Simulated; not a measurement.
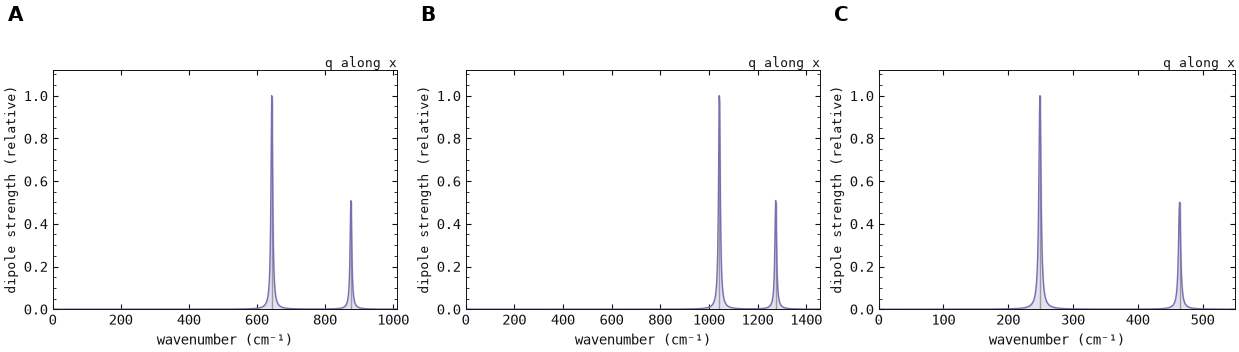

Each panel shows the polar optical modes, transverse and longitudinal, approaching the zone centre along x for one of these solids: AlN, F-43m (No. 216), 10.5 Å³/atom; BN, F-43m (No. 216), 5.9 Å³/atom; CaF₂, Fm-3m (No. 225), 13.3 Å³/atom.

How it was computed, with an electronic-structure code: optical phonons of an insulator on the approach to the zone centre along x, y and z with the field of polar modes, imaginary frequencies are negative; plane waves with PAW datasets. Level: PBEsol, no spin polarisation.

### Match the panels to the solids.

A is AlN (strongest line at 643.8, highest clear line at 876.1 cm⁻¹); B is BN (strongest line at 1043.2, highest clear line at 1274.7 cm⁻¹); C is CaF₂ (strongest line at 249.0, highest clear line at 464.5 cm⁻¹).

Cost: 3 timed runs behind this (PBEsol phonon) took 12 to 31 s of wall time each, on one thread of Arm Neoverse V1. The hosts were shared, so the times are rough. The program was a development build.
